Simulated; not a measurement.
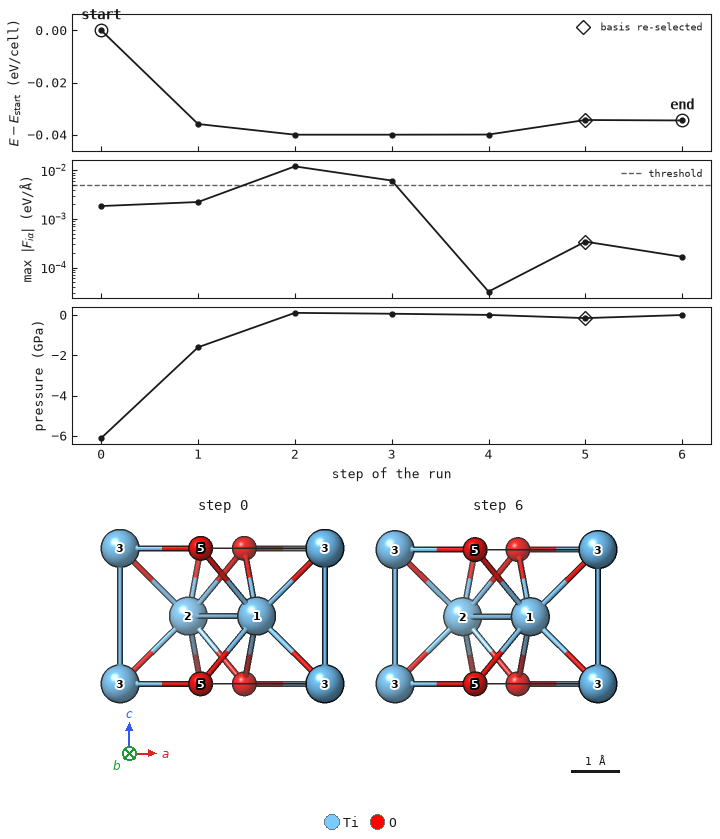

First and last geometry of a relaxation of a crystal of TiO (set up in P-62m), with the history of the run. Style: ball-and-stick. Shown: the cell of the calculation, along the b axis.

Case: relaxed again under DFT PBE+D3(BJ), scalar-relativistic, plane waves, PAW.

Method: DFT PBE+D3(BJ), scalar-relativistic, plane waves, PAW.

The input:
```yaml
crystal:
  lattice:
    - [5.0176385912, 0.0, 0.0]
    - [-2.5088192956, 4.345402487, 0.0]
    - [0.0, 0.0, 2.8742045076]
  atoms:
    - { symbol: Ti, position: [0.6666666667, 0.3333333333, 0.5] }
    - { symbol: Ti, position: [0.3333333333, 0.6666666667, 0.5] }
    - { symbol: Ti, position: [0.0, 0.0, 0.0] }
    - { symbol: O, position: [0.6065794388, 0.6065794388, 0.0] }
    - { symbol: O, position: [0.3934205612, 0.0, 0.0] }
    - { symbol: O, position: [0.0, 0.3934205612, 0.0] }
basis:
  ecutwfc: 420
kpoints:
  mp_grid: { grid: [12, 12, 12] }
hamiltonian:
  xc: pbe
  dispersion: d3bj
scf:
  occupations: { method: gaussian, width: 0.1 }
output:
  forces: true
  stress: true
  eigenvalues: true
relax:
  adjacent_minimum: "off"
  f_tol: 0.005
  max_steps: 50
  cell: { stress_tol: 0.05 }
```

Command:
```bash
dft run input.yaml --threads 1 --pin off --max-ram 2560MiB --backend cpu --events-out ev --progress --plain --runs-dir out
```

### Did the run converge, and what did it change?

The run was cut off at its time limit before it had confirmed the relaxation, so the last structure need not be the relaxed one. The largest moves relative to the cell, 0.006 Å, are those of O4, O5 and O6. O6 goes along +b. Ti stays in place. The drawn cell changes as follows: a = b 5.018 → 4.970 Å (−1.0 %), c 2.874 → 2.848 Å (−0.9 %); the volume changes by −2.8 %. Among the contacts that change: Ti1–Ti2 2.897 → 2.869 Å, Ti1–Ti1 2.874 → 2.848 Å, Ti1–O4 2.109 → 2.088 Å, Ti3–O4 1.974 → 1.961 Å. The space group stays P-62m (No. 189). The energy falls by 34.5 meV per cell of the calculation in 5 accepted moves (6 points after the start). The largest force component goes from 0.0018 to 0.00017 eV/Å. Pressure: −6.11 GPa at the start and 0.00 GPa at the end. At 1 point the geometry stayed and the basis and grid were re-selected for the new cell (energy shift of 5.6 meV per cell of the calculation at most each time).

Cost: the PBE+D3(BJ) cell relaxation behind this (6 atoms in its input) was stopped at its time limit after 2.4 min of wall time on one thread of Intel Xeon Platinum 8488C (Sapphire Rapids), with a peak memory of 0.54 GiB. The host was shared, and the program was a development build.
